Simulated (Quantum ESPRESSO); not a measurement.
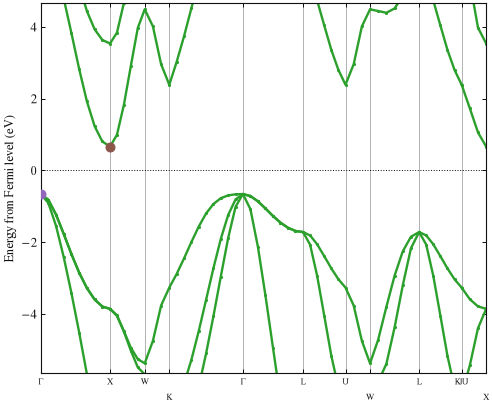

Describe the figure.

Band structure of zincblende SiC, space group F-43m (No. 216), 2 atoms in the primitive cell (cubic a = 4.358 Å). Computed with Quantum ESPRESSO 7.5: LDA, PseudoDojo 0.4.1 SR LDA standard, no spin polarisation, no spin-orbit coupling, 6×6×6 k mesh, 1116 eV cutoff. Energies are counted from the Fermi level. The path has few k points, so lines between them are rough.

A semiconductor. The gap along this path is 1.32 eV and indirect, from the valence-band top at Γ to the conduction-band bottom at X; the smallest direct gap is 4.52 eV, at X. Three bands meet at the valence-band top at Γ: it is triply degenerate (spin aside). The direct gaps are 5.65 eV at K, 4.52 eV at X and 9.86 eV at W.

LDA, GGA and most meta-GGA functionals understate gaps. The cell is at −5 GPa in this functional.

The Quantum ESPRESSO run behind this (2 atoms in its input) needed 3 min (wall time) on one thread of Arm Neoverse V2. The host was shared, so the time is rough.
